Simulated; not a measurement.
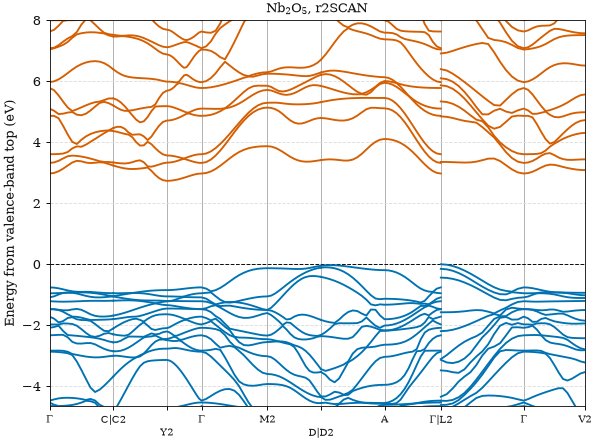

Band structure. Energies are counted from the top of the valence band.

This input was run:

```
crystal:
  lattice:
    - [6.4474698237, -1.9119285143, 0.0076902071]
    - [6.4474698237, 1.9119285143, 0.0076902071]
    - [-0.0535874676, 0.0, 3.9823766038]
  atoms:
    - { symbol: Nb, position: [0.8536457125, 0.8536457125, 0.9334866509] }
    - { symbol: Nb, position: [0.1463542875, 0.1463542875, 0.0665133491] }
    - { symbol: O, position: [0.8512102737, 0.8512102737, 0.4879447918] }
    - { symbol: O, position: [0.1487897263, 0.1487897263, 0.5120552082] }
    - { symbol: O, position: [0.0, 0.0, 0.0] }
    - { symbol: O, position: [0.684790852, 0.684790852, 0.0039708324] }
    - { symbol: O, position: [0.315209148, 0.315209148, 0.9960291676] }
basis:
  ecutwfc: 500
kpoints:
  mp_grid: { grid: [6, 6, 6] }
  band_path:
    path:
      - [[0.0, 0.0, 0.0], [-0.27198717, 0.27198717, 0.0]]
      - [[-0.72801283, -0.27198717, 0.0], [-0.5, -0.5, 0.0], [0.0, 0.0, 0.0], [-0.5, -0.5, 0.5], [-0.72888576, -0.27111424, 0.5]]
      - [[-0.27111424, 0.27111424, 0.5], [0.0, 0.0, 0.5], [0.0, 0.0, 0.0]]
      - [[-0.5, 0.0, 0.5], [0.0, 0.0, 0.0], [-0.5, 0.0, 0.0]]
    npoints: 14
hamiltonian:
  xc: r2scan
scf:
  occupations: { method: gaussian, width: 0.02 }
  n_extra_bands: 17
output:
  forces: true
  stress: true
  eigenvalues: true
  populations: true
  dos: { projected: true, de: 0.02, nscf_kmesh: { grid: [9, 9, 9] } }
  bader: true
  write_density: true
  write_potential: true
  elf: true
  volumetric_format: npy
```

Command:
```bash
dft run input.yaml --threads 2 --pin off --max-ram 5120MiB --backend cpu --events-out ev --progress --plain --runs-dir out
```

Question: What does the band structure say about the gap?

Answer: The bands leave a gap. The gap along this path is 2.74 eV and indirect, from the valence-band top at L2 to the conduction-band bottom at Y2; the smallest direct gap is 3.36 eV, at L2.

Question: What are the direct gaps at M2, Γ and V2?

Answer: The direct gaps are 4.00 eV at M2, 3.73 eV at Γ and 4.02 eV at V2.

Question: How much do the top valence band and the lowest conduction band disperse along the path?

Answer: The top valence band spans 0.9 eV and the lowest conduction band 1.4 eV.

Question: How many bands meet at the valence-band top?

Answer: The top valence level at L2 is a single band, not degenerate (spin aside). The next level lies only 0.15 eV lower.

Cost: the r2SCAN single point behind this (7 atoms in its input) needed 80 s (wall time) on 2 threads of Intel Xeon 6975P-C (Granite Rapids), with a peak memory of 1.1 GiB. The host was shared, so the time is rough. The program was a development build.
